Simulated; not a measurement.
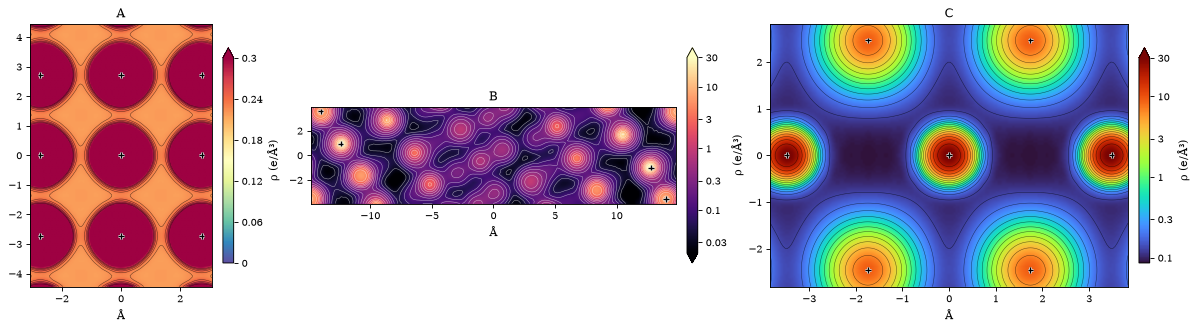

The valence electron density of 3 systems, each on a plane through atoms (crosses mark nuclei in the plane).

Theory: DFT r2SCAN, scalar-relativistic, plane waves, PAW.

System 1: Bi2Se3, the (111) plane of the conventional cell. Space group R-3m.

System 2: Ti, the (001) plane of the conventional cell. Space group I4/mmm; changed on purpose from its base cell (strain -0.050 along x and y, -0.025 along z, atoms carried along); computed pressure about 24 GPa in this cell; computed without spin polarisation.

System 3: MgTl, the (101̄) plane of the conventional cell. Space group Pm-3m; changed on purpose from its base cell (volume × 0.88); computed pressure about 7 GPa in this cell; computed without spin polarisation.

```
Mg Tl
1.0
     3.48336    0.00000    0.00000
     0.00000    3.48336    0.00000
     0.00000    0.00000    3.48336
Mg Tl
1 1
Direct
  0.00000 0.00000 0.00000
  0.50000 0.50000 0.50000
```

Question: Which map belongs to which system?

Answer: Panel A is system 2, Ti: the plane holds Ti. Ti–Ti (2.73 Å): ρ at the midpoint is about 0.23 e/Å³. Panel B is system 1, Bi2Se3: the plane holds Bi and Se. Bi–Se (2.85 Å): ρ is about 0.34 e/Å³ halfway. Panel C is system 3, MgTl: the plane holds Mg and Tl. Mg–Tl (3.02 Å): ρ is about 0.18 e/Å³ halfway, with its minimum of 0.12 e/Å³ about 1.1 Å from Mg.

Timing: 3 timed runs behind this (r2SCAN single point) took 10 s to 3.5 min of wall time each, on one thread of Arm Neoverse V1. Launch command: `dft run input.yaml --threads 1 --pin off --max-ram 2560MiB --backend cpu --events-out ev --progress --plain --runs-dir out`. The hosts were shared, and the program was a development build.
